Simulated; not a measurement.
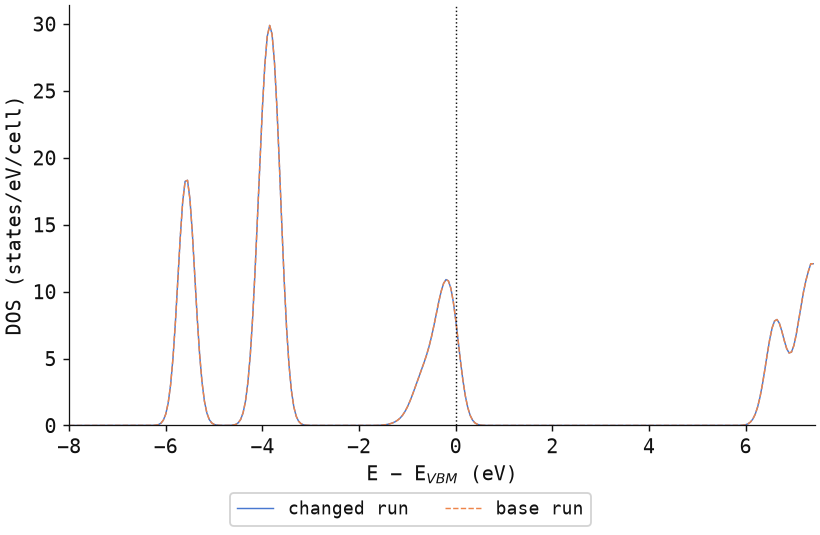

Densities of states of two runs on CO, space group P2_13, 8 atoms in the cell, each from its own valence-band top, built from the levels of each run's k mesh with Gaussians 0.4 eV wide, which blur the band edges.

Base run: DFT with PBE, PAW plane waves, no spin polarisation, 3×3×3 k mesh, 420 eV cutoff.

The second run changes scf.convergence.dr2_threshold from the default to 1e-06.

What does the change do to the electronic structure?

Answer. Almost nothing at this scale: the two curves lie nearly on top of each other. Both runs have a gap of 6.44 eV on their mesh. The free energy is unchanged within 0.1 meV an atom.

On the base run: The atoms aren't at rest in this cell (largest force 10.6 eV/Å), so the relaxed material can differ. The empty levels are not fully converged.

Run times: of two timed runs behind this (inputs of 8 atoms), the shorter needed 1.6 s of wall time and the longer 1.7 s, on one thread of Arm Neoverse V2. The hosts were shared, so the times are rough. The program was a development build.
